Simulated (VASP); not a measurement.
## Energy of NbRu3 along an even scaling of the cell

System: NbRu3 (P-6m2, 4 atoms in the cell).
Method: Kohn-Sham DFT of a periodic cell, PBEsol, VASP PAW PBE potentials, recommended, no spin polarisation (VASP 6.6.1).

The 7 runs differ only in the geometry, by an even scaling of the cell at fixed fractional positions. The structure derives from a Materials Project entry.

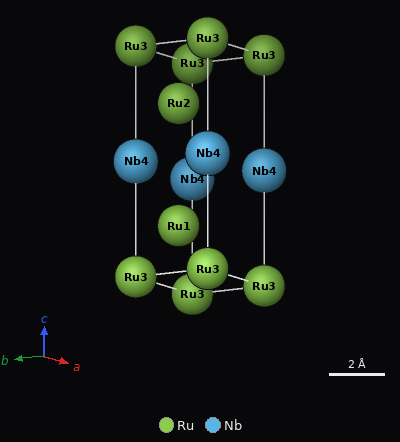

Figure 1. The structure of run 4 (spheres-only view of the cell of the calculation, seen at an oblique angle; atoms are numbered from 1 in the order of the input).

**INCAR of run 4**
```
ALGO = Normal
EDIFF = 1E-7
ENCUT = 520
GGA = PS
ISIF = 2
ISMEAR = -1
LASPH = True
LCHARG = True
LELF = True
LREAL = False
LVHAR = True
LWAVE = False
NBANDS = 36
NELM = 100
PREC = Accurate
SIGMA = 0.05
```

**KPOINTS of run 4**
```
k-points
0
Gamma
  11 11 3
```

**POSCAR of run 4**
```
NbRu3
1.0
    2.7750604702      0.0000000000      0.0000000000
   -1.3875302351      2.4032728643      0.0000000000
    0.0000000000      0.0000000000      9.0132670000
Ru Nb
3 1
Direct
    0.3333333333      0.6666666667      0.2350940000
    0.3333333333      0.6666666667      0.7649060000
    0.0000000000      0.0000000000      0.0000000000
    0.0000000000      0.0000000000      0.5000000000
```

Command:
```bash
cat potpaw_PBE.64/Ru_pv/POTCAR potpaw_PBE.64/Nb_sv/POTCAR > POTCAR
mpirun -np 1 vasp_std > vasp.out
```

Run 2 has the same physical settings and fractional positions; its lattice vectors (Å) are:
```
   2.737555    0.000000    0.000000
  -1.368778    2.370792    0.000000
   0.000000    0.000000    8.891451
```

**Results, with one run withheld**

```csv
run,volume per atom (Å³),"free energy per atom, from the lowest run given (meV)",pressure (GPa)
1,14.126,0.00,4.27
2,14.427,?,?
3,14.727,6.49,−7.55
4,15.028,25.12,−12.48
5,15.328,52.46,−16.86
6,15.629,87.52,−20.73
7,15.930,129.45,−24.16
```

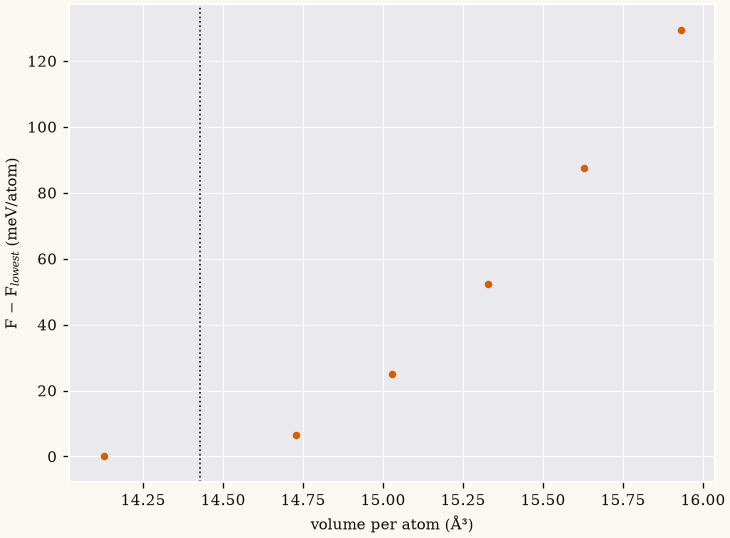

Figure 2. Free energy per atom of the runs given; the dotted line marks run 2.

Fit the runs given and predict run 2.

A cubic polynomial in V^(−2/3) (the Birch–Murnaghan form), fitted to the 6 runs given, misses them by at most 0.03 meV per atom. With x = V^(−2/3) − 0.16363 Å⁻², it reads F = 31.615 − 11727 x + 9.8288e+05 x² + 2.5175e+06 x³ (meV per atom). At run 2 it gives −2.31 meV per atom, and the run itself gives −2.28. The slope of the fit gives a pressure −dF/dV of −1.86 GPa there, and the run prints −2.00 GPa. The two needn't agree exactly: the fit is approximate, and the printed stress carries an error of its own. The fit has its minimum at 14.334 Å³ per atom, where V d²F/dV² gives 293 GPa. Cell shape and fractional positions are held, so this is the stiffness under even scaling; the relaxed bulk modulus wasn't computed.

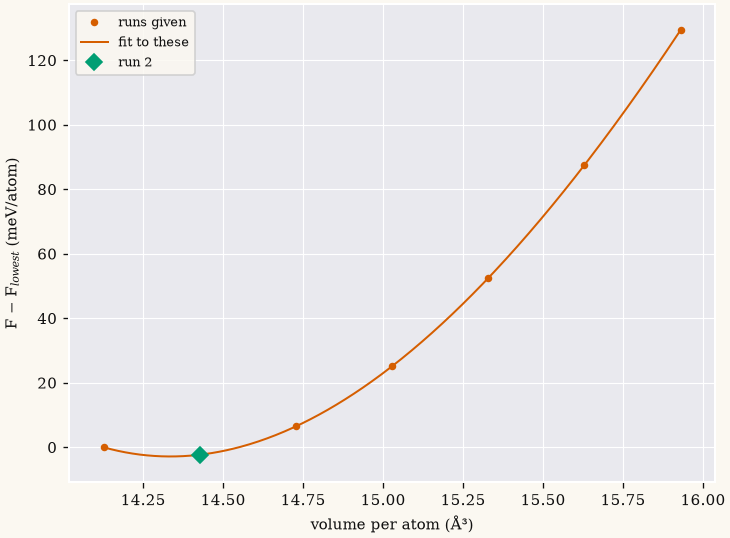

Figure 3. The fit and the withheld run.

**OSZICAR and lines of OUTCAR (run 2)**
```
N       E                     dE             d eps       ncg     rms          rms(c)
DAV:   1     0.683858741586E+03    0.68386E+03   -0.31833E+04  2304   0.165E+03
DAV:   2    -0.106487901706E+02   -0.69451E+03   -0.67709E+03  2488   0.574E+02
DAV:   3    -0.425486356419E+02   -0.31900E+02   -0.30130E+02  3536   0.113E+02
DAV:   4    -0.445619060666E+02   -0.20133E+01   -0.19866E+01  3312   0.216E+01
DAV:   5    -0.446187331070E+02   -0.56827E-01   -0.56780E-01  3128   0.356E+00    0.248E+01
DAV:   6    -0.454785960533E+02   -0.85986E+00   -0.38659E+01  2712   0.352E+01    0.152E+01
DAV:   7    -0.426555722409E+02    0.28230E+01   -0.51410E+01  2928   0.271E+01    0.854E+00
DAV:   8    -0.418748680122E+02    0.78070E+00   -0.95115E+00  2644   0.173E+01    0.650E+00
DAV:   9    -0.413066293990E+02    0.56824E+00   -0.21960E+00  2676   0.912E+00    0.178E+00
DAV:  10    -0.413056489081E+02    0.98049E-03   -0.62475E-02  2788   0.180E+00    0.136E+00
DAV:  11    -0.412979756753E+02    0.76732E-02   -0.37038E-02  2952   0.131E+00    0.466E-01
DAV:  12    -0.412971797257E+02    0.79595E-03   -0.49419E-03  3404   0.496E-01    0.166E-01
DAV:  13    -0.412971130687E+02    0.66657E-04   -0.80341E-04  3308   0.180E-01    0.522E-02
DAV:  14    -0.412970759942E+02    0.37074E-04   -0.10713E-04  2860   0.638E-02    0.924E-03
DAV:  15    -0.412970760800E+02   -0.85813E-07   -0.72555E-06  3796   0.163E-02    0.349E-03
DAV:  16    -0.412970759822E+02    0.97789E-07   -0.45752E-07  2580   0.544E-03
   1 F= -.41297076E+02 E0= -.41283701E+02  d E =-.267490E-01
[... from OUTCAR:]
  free energy    TOTEN  =       -41.29707598 eV
  energy without entropy =      -41.27032696  energy(sigma->0) =      -41.28370147
 E-fermi :  12.4866     XC(G=0): -13.8835     alpha+bet :-20.1416
  free  energy   TOTEN  =       -41.2970759822 eV
  energy  without entropy=      -41.2703269615  energy(sigma->0) =      -41.28370147
```

Wall time of the runs with 4 atoms in the input: PBEsol equation of state (6 runs), 46 to 66 s each; PBEsol single point, 78 s. They ran on one MPI rank of AMD EPYC 9R14 (Zen 4). This isn't a like-for-like benchmark. The hosts were shared with other jobs, which can slow a run.
